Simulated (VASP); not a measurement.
This input was run:

POSCAR:
```
PbO
1.0
    5.8760000000      0.0000000000      0.0000000000
    0.0000000000      5.4760000000      0.0000000000
    0.0000000000      0.0000000000      4.7430000000
Pb O
4 4
Direct
    0.7690000000      0.5140000000      0.2500000000
    0.2310000000      0.4860000000      0.7500000000
    0.7690000000      0.9860000000      0.7500000000
    0.2310000000      0.0140000000      0.2500000000
    0.1320000000      0.5820000000      0.2500000000
    0.8680000000      0.4180000000      0.7500000000
    0.1320000000      0.9180000000      0.7500000000
    0.8680000000      0.0820000000      0.2500000000
```

INCAR.step1:
```
SYSTEM = PbO
PREC = Accurate
ENCUT = 520
EDIFF = 1E-5
ISMEAR = 0
SIGMA = 0.02
LREAL = .FALSE.
LASPH = .TRUE.
NELM = 100
ALGO = Normal
ISIF = 2
LWAVE = .TRUE.
LCHARG = .FALSE.
GGA = PE
KPAR = 2
```

INCAR.step2:
```
SYSTEM = PbO
PREC = Accurate
ENCUT = 520
EDIFF = 1E-6
ISMEAR = 0
SIGMA = 0.02
LREAL = .FALSE.
LASPH = .TRUE.
NELM = 100
ALGO = Normal
ISIF = 2
LWAVE = .FALSE.
LCHARG = .FALSE.
METAGGA = MBJ
ISTART = 1
KPAR = 2
```

KPOINTS:
```
regular mesh
0
G
  6 6 6
  0 0 0
```

KPOINTS_OPT:
```
path GXSYGZURTZ,YT,UX,SR
15
line-mode
reciprocal
 0.0000000000  0.0000000000  0.0000000000  G
 0.0000000000  0.0000000000 -0.5000000000  X

 0.0000000000  0.0000000000 -0.5000000000  X
 0.0000000000 -0.5000000000 -0.5000000000  S

 0.0000000000 -0.5000000000 -0.5000000000  S
 0.0000000000 -0.5000000000  0.0000000000  Y

 0.0000000000 -0.5000000000  0.0000000000  Y
 0.0000000000  0.0000000000  0.0000000000  G

 0.0000000000  0.0000000000  0.0000000000  G
-0.5000000000  0.0000000000  0.0000000000  Z

-0.5000000000  0.0000000000  0.0000000000  Z
-0.5000000000  0.0000000000 -0.5000000000  U

-0.5000000000  0.0000000000 -0.5000000000  U
-0.5000000000 -0.5000000000 -0.5000000000  R

-0.5000000000 -0.5000000000 -0.5000000000  R
-0.5000000000 -0.5000000000  0.0000000000  T

-0.5000000000 -0.5000000000  0.0000000000  T
-0.5000000000  0.0000000000  0.0000000000  Z

 0.0000000000 -0.5000000000  0.0000000000  Y
-0.5000000000 -0.5000000000  0.0000000000  T

-0.5000000000  0.0000000000 -0.5000000000  U
 0.0000000000  0.0000000000 -0.5000000000  X

 0.0000000000 -0.5000000000 -0.5000000000  S
-0.5000000000 -0.5000000000 -0.5000000000  R
```

System: PbO, space group Pbcm (No. 57), 8 atoms in the cell.

Level of theory: TB-mBJ, VASP PAW PBE potentials, release 64 (Pb_d, O), no spin polarisation, no spin-orbit coupling, 6×6×6 k mesh, 520 eV cutoff; code VASP 6.6.1.

Predict the main features of the band structure and density of states. The path is Γ–X–S–Y–Γ–Z–U–R–T–Z|Y–T|U–X|S–R.

The bands leave a gap. The gap along this path is 2.70 eV and indirect, from the valence-band top at Γ to the conduction-band bottom between R and T; the smallest direct gap is 2.92 eV, between R and T. At Z the top valence band lies only 0.04 eV lower. The top valence level at Γ is a single band, not degenerate (spin aside). The top valence band spans 0.6 eV and the lowest conduction band 2.1 eV. The direct gaps are 5.01 eV at X, 4.43 eV at T and 4.63 eV at Y.

The PAW data sets were made with another functional. Spin-orbit coupling is left out, which matters for Pb. This is a model potential built to give gaps, with no total energy. In reduced coordinates of the cell that was run, X is (0, 0, −0.5), S is (0, −0.5, −0.5), Y is (0, −0.5, 0), Z is (−0.5, 0, 0), U is (−0.5, 0, −0.5), R is (−0.5, −0.5, −0.5) and T is (−0.5, −0.5, 0).

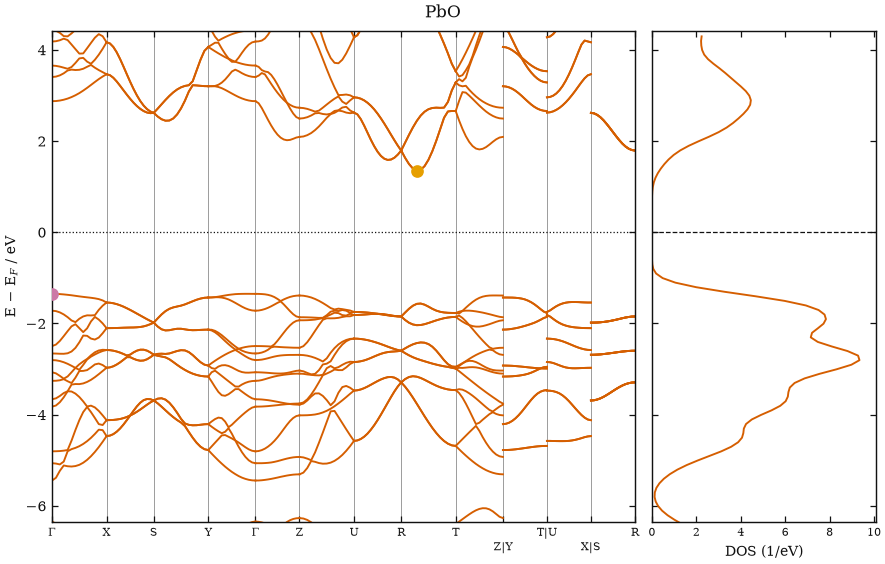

Band structure and density of states. Energies are counted from the Fermi level, put mid-gap where there is a gap. The DOS curve is built from the levels of the k mesh with Gaussians 0.55 eV wide, which also blur the band edges; ripples of that width can come from the mesh.

Timing: the TB-mBJ band structure behind this (8 atoms in its input) took 15 min (wall time) on 2 MPI ranks of Intel Xeon Platinum 8559C (Emerald Rapids). Launch command: `mpirun -np 2 vasp_std > vasp.out`. The host was shared with other jobs.
